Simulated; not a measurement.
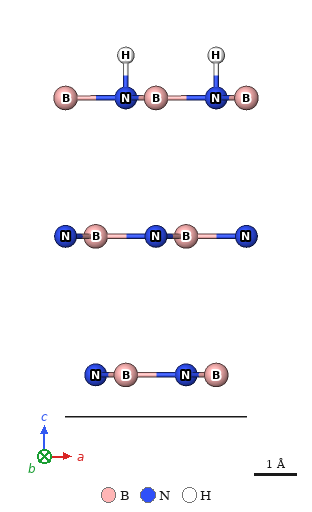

A slab of composition B3HN3 (cut from the R3m phase), before the constrained relaxation. The picture is a ball-and-stick view of the 2 × 3 repeat of the cell, outlined in the plane, without the vacuum, seen along the b axis.

Case: H put at a top N site. The slab is the (0 0 1) face of BN with H on it. 2 atoms are held fixed.

Method: DFT PBE+D3(BJ), scalar-relativistic, plane waves, PAW.

Input
```yaml
crystal:
  lattice:
    - [2.5061138137, 0.0, 0.0]
    - [-1.2530569069, 2.1703582275, 0.0]
    - [0.0, 0.0, 25.5926876598]
  atoms:
    - { symbol: B, position: [0.6666666667, 0.3333333333, 0.3321261179] }
    - { symbol: "N", position: [0.3333333333, 0.6666666667, 0.3322402185] }
    - { symbol: B, position: [0.3333333333, 0.6666666667, 0.4620997201] }
    - { symbol: "N", position: [0.0, 0.0, 0.4621445588] }
    - { symbol: B, position: [0.0, 0.0, 0.5919331885] }
    - { symbol: "N", position: [0.6666666667, 0.3333333333, 0.5920079078] }
    - { symbol: H, position: [0.6666666667, 0.3333333333, 0.6318630419], spin: 1.0 }
basis:
  ecutwfc: 420
kpoints:
  mp_grid: { grid: [12, 12, 1] }
hamiltonian:
  xc: pbe
  dispersion: d3bj
scf:
  occupations: { method: gaussian, width: 0.05 }
output:
  forces: true
  eigenvalues: true
  populations: true
  write_density: true
  write_potential: true
  elf: true
  volumetric_format: npy
magnetization:
  spin_polarized: true
relax:
  adjacent_minimum: "off"
  f_tol: 0.03
  max_steps: 70
  constraints: [{ sites: [0, 1] }]
efield:
  axis: 3
  dipole_correction: true
  ramp_width: 0.04
```

Command:
```bash
dft run input.yaml --threads 1 --pin off --max-ram 2560MiB --backend cpu --events-out ev --progress --plain --runs-dir out
```

Where does the constrained relaxation end?

Answer. The largest move is that of H7, 0.63 Å along the normal (+c). By element the largest moves are H 0.63 Å, N 0.55 Å, B 0.10 Å. The cell stays as it was. Some distances before and after: N6–H7 1.020 → 1.099 Å, B5–N6 1.447 → 1.517 Å. Bond angles that change, for instance: B5–N6–H7 90.1° → 107.5°, B5–N6–B5 120.0° → 111.4°, N6–B5–N6 120.0° → 111.4°. Over 10 accepted moves (12 points after the start) the energy falls by 1.146 eV per cell of the calculation. The largest force component left free by the constraints goes from 3.7 to 0.0083 eV/Å. The line search rejected the trial step at point 3 of the run, counted from 0. 1 step only repeated the SCF at the same geometry. The program noted that the starting moments weren't kept.

History of the run:

```csv
step,"E − E(0), meV/atom","largest force component, eV/Å",note
0,0.00,3.6641,
1,-36.22,1.9051,
2,-133.86,1.7945,
3,-99.74,3.2962,rejected
4,-153.70,1.3312,
5,-162.30,0.4730,
6,-162.99,0.3966,
7,-163.62,0.0398,
8,-163.64,0.0392,
9,-163.67,0.0479,
10,-163.70,0.0513,
11,-163.71,0.0083,
12,-163.71,0.0083,"same geometry, SCF repeated"
```

The end point in the same view:

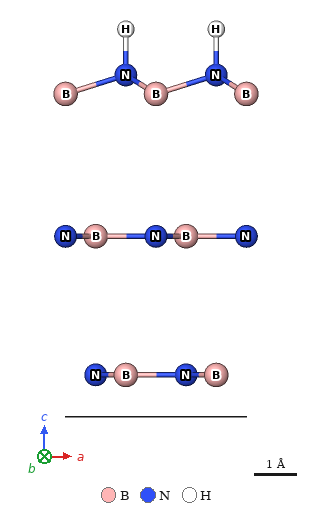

Limits of the set-up: the periodic images lie only 2.5 Å apart, so the values are limited by the cell's size.

Cost: the PBE+D3(BJ) relaxation behind this (7 atoms in its input) took 4.7 min on one thread of Arm Neoverse V1, with a peak memory of 0.4 GiB. The host was shared, and the program was a development build.
